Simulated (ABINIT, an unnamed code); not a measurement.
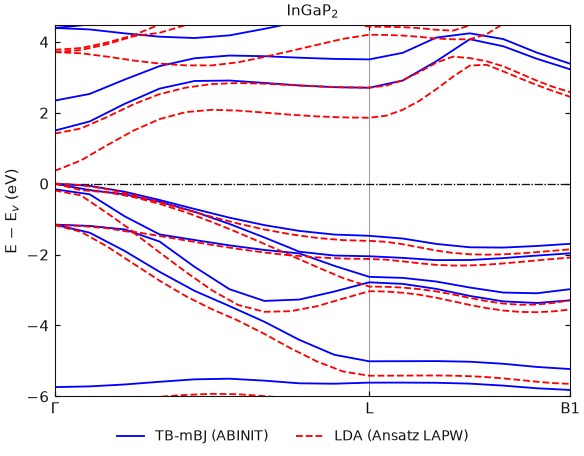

Band structures of InGaP$_{2}$, space group R3m (No. 160), 4 atoms in the primitive cell (a = 4.055 Å, c = 19.903 Å (hexagonal axes)), by two methods on the same cell. Each is counted from its own valence-band top.

How do the methods compare?

Answer. TB-mBJ (ABINIT) gives a gap of 1.50 eV along the path and LDA (unnamed-code LAPW) gives a gap of 0.36 eV along the path.

Settings. TB-mBJ (ABINIT): JTH PAW LDA v2.0, no spin polarisation, no spin-orbit coupling, 4×4×4 k mesh, 707 eV cutoff, Fermi-Dirac smearing of 0.05 eV (ABINIT). LDA (unnamed-code LAPW): all-electron LAPW, no spin polarisation, no spin-orbit coupling, 8×8×8 k mesh, Fermi-Dirac smearing of 0.05 eV (unnamed code).

In reduced coordinates of the cell that was run, L is (0.5, 0, 0) and B1 is (0.5, 0.187, −0.187). Bands are joined in order of energy. The two runs differ in program as well. Spin-orbit coupling is left out, which matters for In. The cell comes from a database of computed structures, and whether it is the stable form of this composition wasn't checked. TB-mBJ (ABINIT): the k mesh is coarse, so the values aren't converged. TB-mBJ (ABINIT): the constant c of TB-mBJ comes from the pseudo density here, which moves gaps by up to 0.3 eV between sets of potentials. TB-mBJ (ABINIT): the PAW data sets were made with another functional. LDA, GGA and most meta-GGA functionals understate gaps.

Wall time with 4 atoms in the input: LDA band structure in the unnamed code, 48 s on 2 threads of Arm Neoverse V2. Time covers all that its run computed. The hosts were shared, and the unnamed code was a development build.
